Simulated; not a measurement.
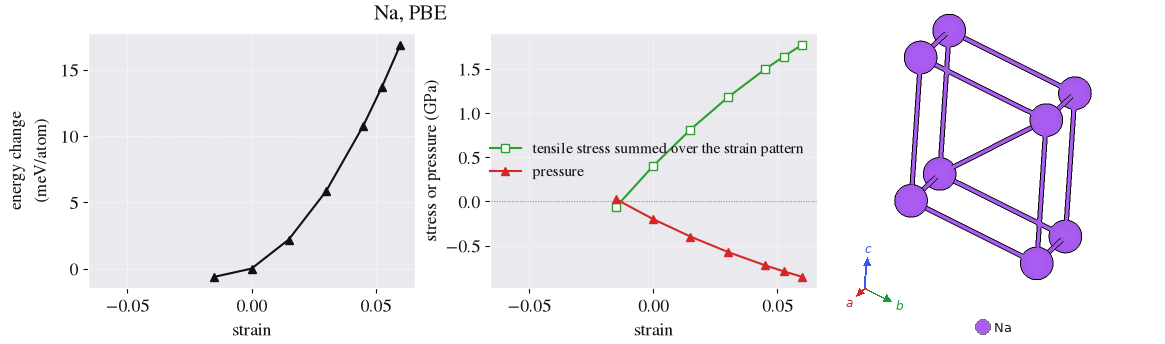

The plot gives the computed energy change, tensile stress summed over the strain pattern and pressure against strain for Na, space group Im-3m (No. 229). The cell is drawn beside the plot.

Starting cell:
```
CELL_PARAMETERS angstrom
-2.11750 2.11750 2.11750
2.11750 -2.11750 2.11750
2.11750 2.11750 -2.11750
ATOMIC_POSITIONS crystal
Na 0.00000 0.00000 0.00000
```

Method: homogeneous strain of a crystal along one Voigt pattern with engineering shear, fractional coordinates fixed, by plane-wave density functional theory with PAW datasets, free energies less that of the undisturbed cell, pressure positive in compression; scalar-relativistic. Level: PBE, no spin polarisation.

- wave cutoff: 420 eV
- k mesh: 16×16×16
- occupations: Gaussian
- smearing width: 0.15 eV
- k shift: (0, 0, 0) (mesh steps)
- start: as given
- strain pattern: (1, 1, 0, 0, 0, 0) (xx yy zz yz xz xy with engineering shear)

The points at strain −0.0600, −0.0450 and −0.0300 are left out of the plot. What values does the calculation give there?

| strain | energy change (meV/atom) | tensile stress summed over the strain pattern (GPa) | pressure (GPa) |
| --- | --- | --- | --- |
| −0.0600 | 8.50 | −1.837 | 0.900 |
| −0.0450 | 3.46 | −1.171 | 0.570 |
| −0.0300 | 0.48 | −0.583 | 0.279 |

Note: reference crystal is not relaxed.

Run times: 10 of the runs behind this (PBE single point) took 1.9 to 2.4 s of wall time each (median 2.1 s), on one thread of virtual AMD Turin (Zen 5), where recorded. Some hosts were shared, so the times are rough. The program was a development build.
